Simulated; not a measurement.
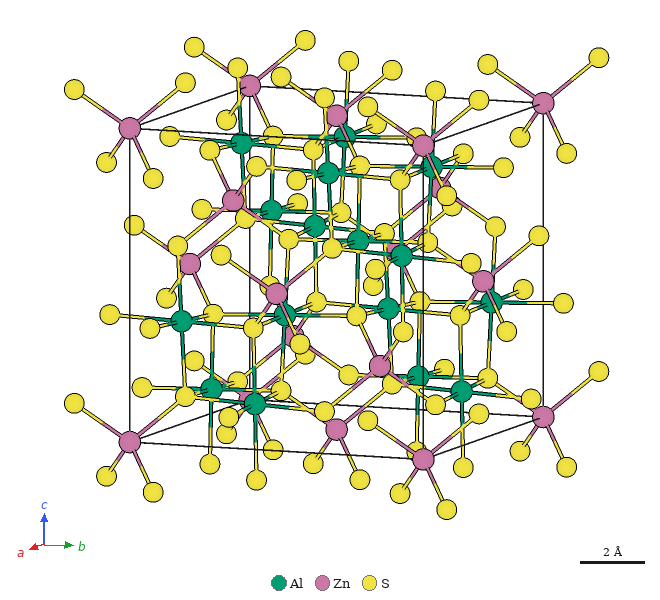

View slightly off an axis, drawn as a ball-and-stick model. The frame is the conventional unit cell; atoms at its boundary are shown with their periodic copies. Some atoms of the next cells are drawn as well.

Al2ZnS4, spinel, space group Fd-3m (No. 227), a = 10.016 Å, b = 10.016 Å, c = 10.016 Å, α = 90.00°, β = 90.00°, γ = 90.00°. Starting structure: a structure listed in the Materials Project. Earlier steps of the study may have refined or changed the cell and positions. It was run through an electronic-structure code as a DFT input.

This one geometry was computed with an electronic-structure code (DFT, plane waves, PAW) at four levels of theory: r2SCAN, HSE06, PBE and PBE0. It was relaxed beforehand with r2SCAN.

Question: Which level gives the highest pressure at this volume, and what does that say about its equilibrium volume?

Answer: Highest: PBE (1.9 GPa), which points to the largest equilibrium volume. Lowest, with the smallest volume: r2SCAN (0.0 GPa), HSE06 (0.0 GPa) and PBE0 (-0.1 GPa). Levels within 0.5 GPa of each other can't be told apart.

Question: How does the band gap change with the level of theory?

Answer: PBE: a gap of 2.49 eV, indirect; r2SCAN: a gap of 2.92 eV, indirect; HSE06: a gap of 3.43 eV, indirect; PBE0: a gap of 4.14 eV, indirect.

Question: Collect the results in a table.

Answer:
| level | cutoff (eV) | k-mesh of the run's cell | gap (eV) | pressure (GPa) |
| --- | --- | --- | --- | --- |
| r2SCAN | 500 | 4×4×4 | 2.92 | 0.0 |
| HSE06 | 420 | 4×4×4 | 3.43 | 0.0 |
| PBE | 420 | 4×4×4 | 2.49 | 1.9 |
| PBE0 | 420 | 4×4×4 | 4.14 | -0.1 |

Gaps are taken on the k-mesh, the band path or extra points of each run.

Wall time of the runs with 14 atoms in the input: PBE band structure, 9.2 s; r2SCAN single point, 10 s; PBE0 single point, 1.8 min; HSE06 single point, 2.5 min. They ran on one NVIDIA H100 GPU, with 2 threads of AMD EPYC 7R13 (Zen 3). Each time covers all that its run computed. The hosts were shared, and the program was a development build.
